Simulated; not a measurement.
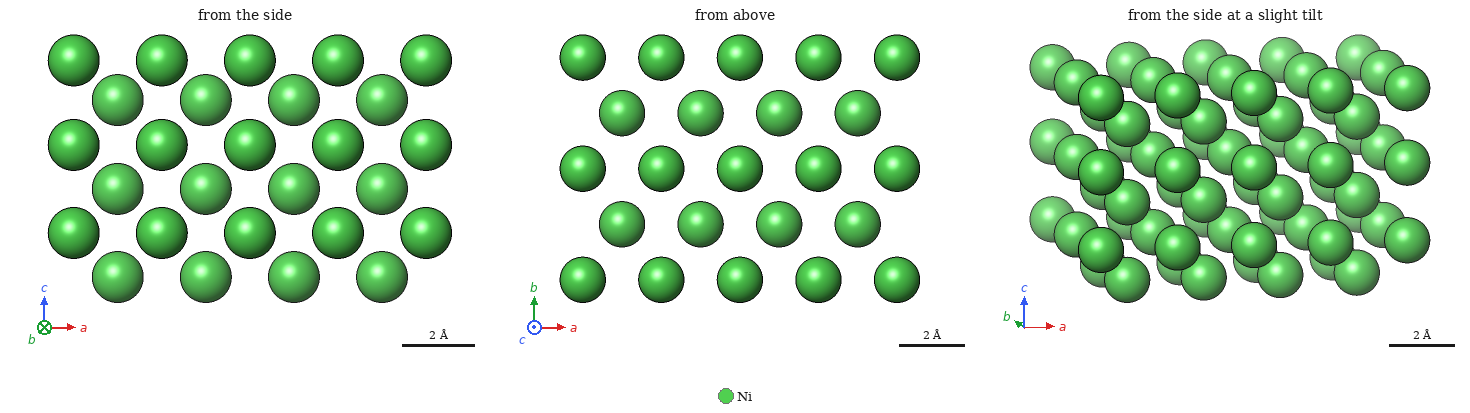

A spheres-only picture of a periodic slab, seen from the side, from above and from the side at a slight tilt. The surface normal points up in side views; the vacuum is left out. 4×2 cells are drawn in the plane, with atoms at the edges repeated.

The cell holds 6 Ni. The slab was cut from bulk Ni (Fm-3m).

**What is the slab's thickness, atom centre to atom centre?**

About 6 Å from the lowest to the highest atom.

**Name the atomic layers in order from the top face down.**

Six planes: Ni / Ni / Ni / Ni / Ni / Ni.

**What facet is shown?**

(1 1 0).

Setup: DFT PBEsol, scalar-relativistic, plane waves, PAW; a 420 eV plane-wave basis, k-mesh 12×8×1, Gaussian smearing of 0.1 eV, collinear spins.

**What work functions does the calculation give?**

4.59 eV on both faces.

Its origin is a structure based on an entry of the Crystallography Open Database, from which, or from its relaxed cell, a slab was cut. The atoms were relaxed in a fixed cell with DFT PBEsol, scalar-relativistic, plane waves, PAW, but for three held in place.

Some atoms or directions were held in place while the rest relaxed, and force components of up to 0.7 eV/Å remain.

Timing: a run of the PBEsol relaxation behind this (6 atoms in its input) took 4.9 min on 2 threads of Arm Neoverse V2, with a peak memory of 0.91 GiB. Command: `dft run input.yaml --threads 2 --pin off --max-ram 5120MiB --backend cpu --events-out ev --progress --plain --runs-dir out`. The host was shared, so the time is rough. The program was a development build.
